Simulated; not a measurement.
System: LiGaO2.

```
Li Ga O
1.0
     2.92097   -5.05927    0.00000
    -2.92097   -5.05927    0.00000
     0.00000   -3.37285   -4.83802
Li Ga O
4 4 8
Direct
  0.49961 0.98859 0.99517
  0.97198 0.98912 0.03279
  0.98767 0.50318 0.99565
  0.49393 0.51546 0.00527
  0.99778 0.50625 0.49069
  0.50820 0.49818 0.49175
  0.49465 0.00216 0.50130
  0.99412 0.99831 0.50929
  0.74229 0.23221 0.27397
  0.24620 0.22290 0.29733
  0.23108 0.76234 0.26546
  0.75923 0.72910 0.27715
  0.28158 0.73296 0.72425
  0.76817 0.76276 0.73200
  0.75678 0.25275 0.73628
  0.25789 0.28519 0.71138
```

Space group P1; not relaxed (largest force 1.7 eV/Å); computed pressure about 6 GPa in this cell.

The calculation used an electronic-structure code, DFT PBE, scalar-relativistic, plane waves, PAW.

What will maps of the valence pseudo-density and electron localisation function show?

Answer. Ga–O (1.92 Å): ρ at the midpoint is about 0.72 e/Å³; the ELF peaks at about 0.80 in the valence shell of O, 0.6 Å from its nucleus, and is about 0.35 at the midpoint.
Ga–O (1.99 Å): the density is about 0.6 e/Å³ at the midpoint; the ELF peaks at about 0.80 in the valence shell of O, 0.6 Å from its nucleus, and is about 0.30 at the midpoint.
Li–O (2.04 Å): ρ is about 0.3 e/Å³ halfway; the ELF peaks at about 0.85 in the valence shell of O, 0.6 Å from its nucleus, and falls to about 0 next to Li: an ionic contact with no shared pair.
Ga–O (2.03 Å): the density is about 0.56 e/Å³ at the midpoint; the ELF peaks at about 0.80 in the valence shell of O, 0.6 Å from its nucleus, and is about 0.30 at the midpoint (no shared electron pair shows on this line).

Does the calculation give a band gap?

Answer. It is gapped, with a Kohn–Sham gap of 3.9 eV at the computed k-points (the band edges may lie off the mesh, which would make the gap smaller).

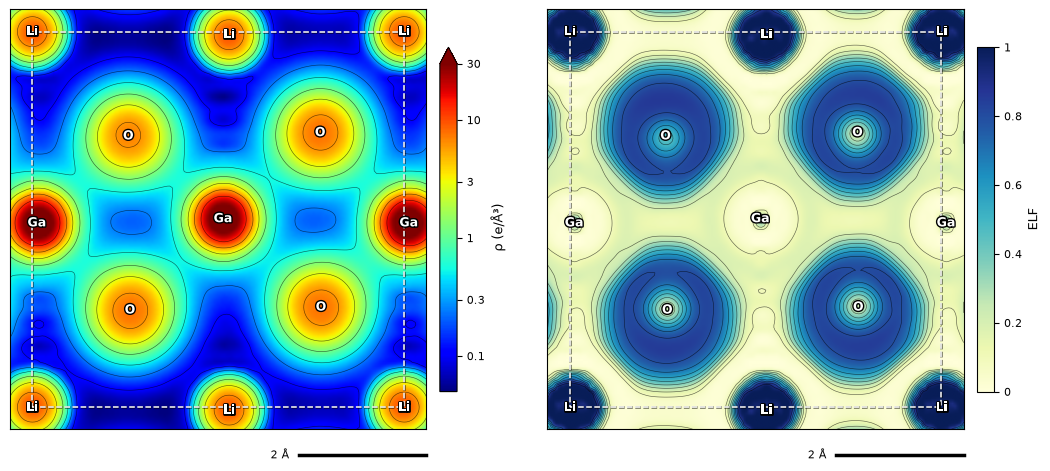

Computed valence pseudo-density and electron localisation function on the (101) plane of the conventional cell, in this order. 

Core electrons are frozen (PAW), and the valence fields are smoothed inside the atomic spheres.

Time and hardware: the PBE single point behind this (16 atoms in its input) took 19 s on 4 threads (processor not recorded). Launch command: `dft run input.yaml --threads 4 --pin off --max-ram 5120MiB --backend cpu --events-out ev --progress --plain --runs-dir out`. The program was a development build.
